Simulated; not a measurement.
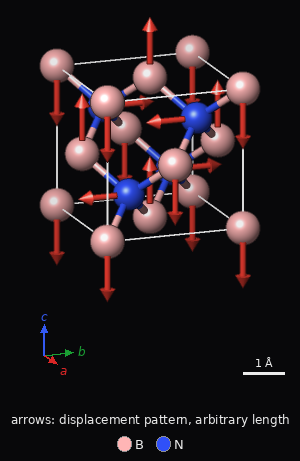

Lattice vibrations of solid BN, space group F-43m (No. 216), at the zone centre of a doubled cell. The levels lie at 717 (×2), 897 (×2), 1026, 1044 (×3), 1170 cm⁻¹. One mode is drawn. The red arrows are the displacements of the atoms (eigenvector over the root of the mass), of arbitrary overall length and sign. Style: ball-and-stick. Shown: the conventional cell (2 times the calculation's cell), slightly off an axis. Lengths and directions refer to the drawn axes.

The calculation used an electronic-structure code, DFT r2SCAN, scalar-relativistic, plane waves, PAW. (plane-wave cutoff 500 eV; k-point mesh 10 × 10 × 6; occupations gaussian; smearing width 0.05 eV; no spin polarisation)

Frequencies are those without the non-analytic (LO–TO) term.

Question: Which of these frequencies is the drawn mode's?

Answer: The level at 717 cm⁻¹. This is a doubly degenerate mode (one member of the set is drawn), the lowest level (the three translations aside). Atoms of one kind move against one another, with no net shift of any sublattice; it mainly bends the B–N bonds; the kinetic energy is shared as B 52 %, N 48 %. It changes sign from one half of the doubled cell to the other: it belongs to the zone boundary, q = (0, 1/2, 1/2) in the reciprocal vectors of the undoubled cell.

The r2SCAN phonon run behind this needed 27 s of wall time on 2 threads of Arm Neoverse V1, with a peak memory of 0.51 GiB. Command: `dft run input.yaml --threads 2 --pin off --max-ram 5120MiB --backend cpu --events-out ev --progress --plain --runs-dir out`. The host was shared, and the program was a development build.
